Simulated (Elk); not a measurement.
**Energy of GaP along an even scaling of the cell**

System: GaP (F-43m, 2 atoms in the cell).
Method: Kohn-Sham DFT of a periodic cell, LDA, APW+lo converged, no spin polarisation (Elk 11.2.3 (patched build)).

The 7 runs differ only in the geometry, by an even scaling of the cell at fixed fractional positions. The structure derives from an entry of the Crystallography Open Database.

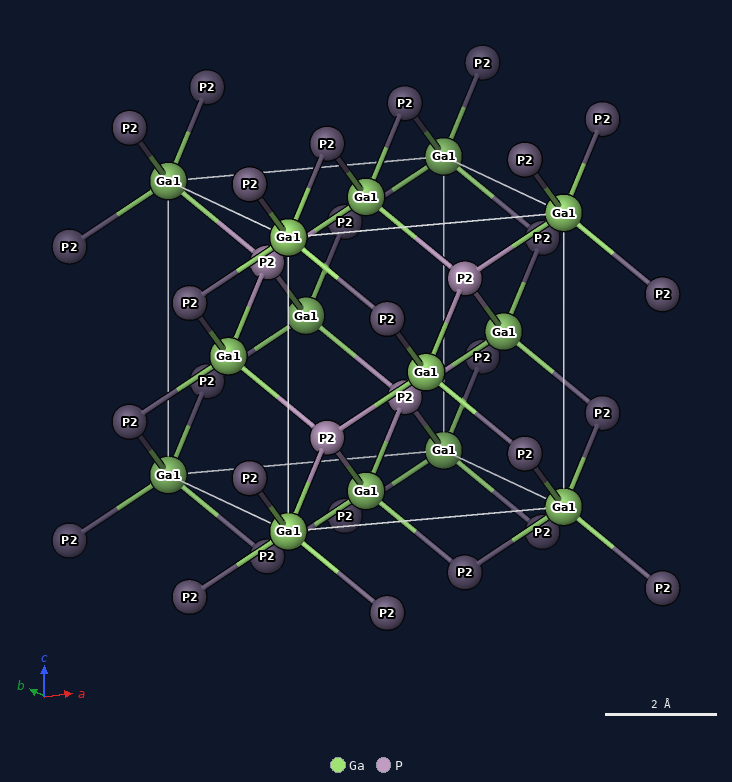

Figure 1. The structure of run 4 (ball-and-stick view of the cell 4 times as large as that of the calculation, set on its symmetry axes, seen slightly off an axis; neighbours outside the cell are drawn fainter; atoms are numbered from 1 in the order of the input). An atom can appear more than once, as a periodic image.

### Input of run 4
```
tasks
  0

xctype
  3

rgkmax
  10.0

gmaxvr
  20.0

lmaxapw
  10

lmaxo
  8

nrmtscf
  1.5

nxlo
  2

lorbcnd
  .true.

nempty
  8

epspot
  1e-06

epsengy
  1e-05

maxscl
  120

stype
  3

swidth
  0.001837466

tforce
  .true.

sppath
  './'

avec
  0.00000000000 5.14997612114 5.14997612114
  5.14997612114 0.00000000000 5.14997612114
  5.14997612114 5.14997612114 0.00000000000

atoms
  2
  'Ga.in'
  1
  0.0000000000 0.0000000000 0.0000000000   0.000 0.000 0.000
  'P.in'
  1
  0.7500000000 0.7500000000 0.7500000000   0.000 0.000 0.000

ngridk
  8 8 8
```

Command:
```bash
OMP_NUM_THREADS=2 elk
```

Lattice vectors (Å) and fractional positions of run 4:
```
   0.000000    2.725250    2.725250
   2.725250    0.000000    2.725250
   2.725250    2.725250    0.000000
Ga  0.000000  0.000000  0.000000
P   0.750000  0.750000  0.750000
```

Run 2 has the same physical settings and fractional positions; its lattice vectors (Å) are:
```
   0.000000    2.688418    2.688418
   2.688418    0.000000    2.688418
   2.688418    2.688418    0.000000
```

### Results, with one run withheld

| run | volume per atom (Å³) | free energy per atom, from the lowest run given (meV) | gap on the mesh (eV) |
| --- | --- | --- | --- |
| 1 | 19.026 | 4.19 | 1.37 |
| 2 | 19.431 | ? | ? |
| 3 | 19.836 | 0.00 | 1.46 |
| 4 | 20.240 | 4.77 | 1.49 |
| 5 | 20.645 | 13.46 | 1.44 |
| 6 | 21.050 | 25.67 | 1.29 |
| 7 | 21.455 | 41.00 | 1.13 |

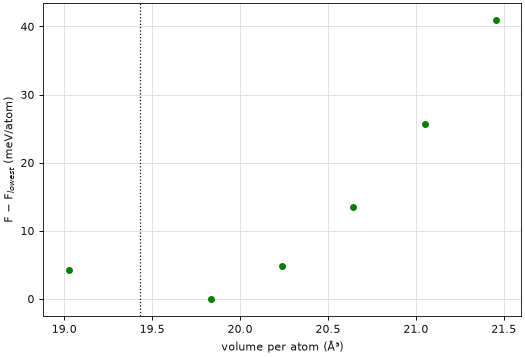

Figure 2. Free energy per atom of the runs given; the dotted line marks run 2.

Fit the runs given and predict run 2.

A cubic polynomial in V^(−2/3) (the Birch–Murnaghan form), fitted to the 6 runs given, misses them by under 0.01 meV per atom. With x = V^(−2/3) − 0.13416 Å⁻², it reads F = 6.7587 − 4415.3 x + 6.4166e+05 x² + 1.2923e+06 x³ (meV per atom). At run 2 it gives −0.37 meV per atom, and the run itself gives −0.37. The fit has its minimum at 19.599 Å³ per atom, where V d²F/dV² gives 90.1 GPa: the bulk modulus at this level, since symmetry fixes the shape and the positions. The gap on the mesh lies between 1.13 eV (run 7) and 1.49 eV (run 4); run 2 has 1.42 eV. These are gaps of this functional on this mesh, which can miss the band edges; they aren't the measured gap.

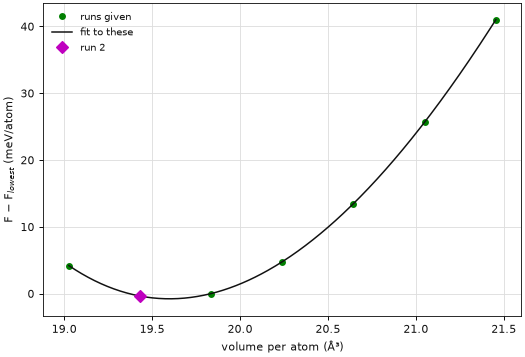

Figure 3. The fit and the withheld run.

### End of the output (run 2)
```
[...]
 core                        :    28.00000000
 valence                     :    18.00000000
 interstitial                :    3.899488262
 muffin-tins (core leakage)
  species : 1 (Ga)
   atom 1                    :    29.31276030     (  0.2593453815E-02)
  species : 2 (P)
   atom 1                    :    12.78775144     (  0.1096097222E-02)
 total in muffin-tins        :    42.10051174
 total calculated charge     :    45.99635794
 total charge                :    46.00000000
 error                       :   0.3642055257E-02

┌──────────────────────────────┐
│ Self-consistent loop stopped │
└──────────────────────────────┘

Warning : core states of species 1 leak from the muffin-tin :   0.2593453815E-02

Warning : core states of species 2 leak from the muffin-tin :   0.1096097222E-02

Wrote STATE.OUT

Forces :
 species :    1 (Ga)
  atom :    1
   Hellmann-Feynman          :    -0.00000000    0.00000000    0.00000000
   IBS                       :     0.00000000   -0.00000000   -0.00000000
   total force               :    -0.00000000   -0.00000000    0.00000000
   total magnitude           :     0.00000000
 species :    2 (P)
  atom :    1
   Hellmann-Feynman          :     0.00000000   -0.00000000   -0.00000000
   IBS                       :    -0.00000000    0.00000000    0.00000000
   total force               :     0.00000000    0.00000000   -0.00000000
   total magnitude           :     0.00000000
```

Warnings of the run: core states of species 1 leak from the muffin-tin; core states of species 2 leak from the muffin-tin.

Cost: 7 timed runs behind this (LDA equation of state; inputs of 2 atoms) needed 2.3 to 2.7 min of wall time each (median 2.4 min), on 2 threads of Arm Neoverse V2. The hosts were shared with other jobs, which can slow a run.
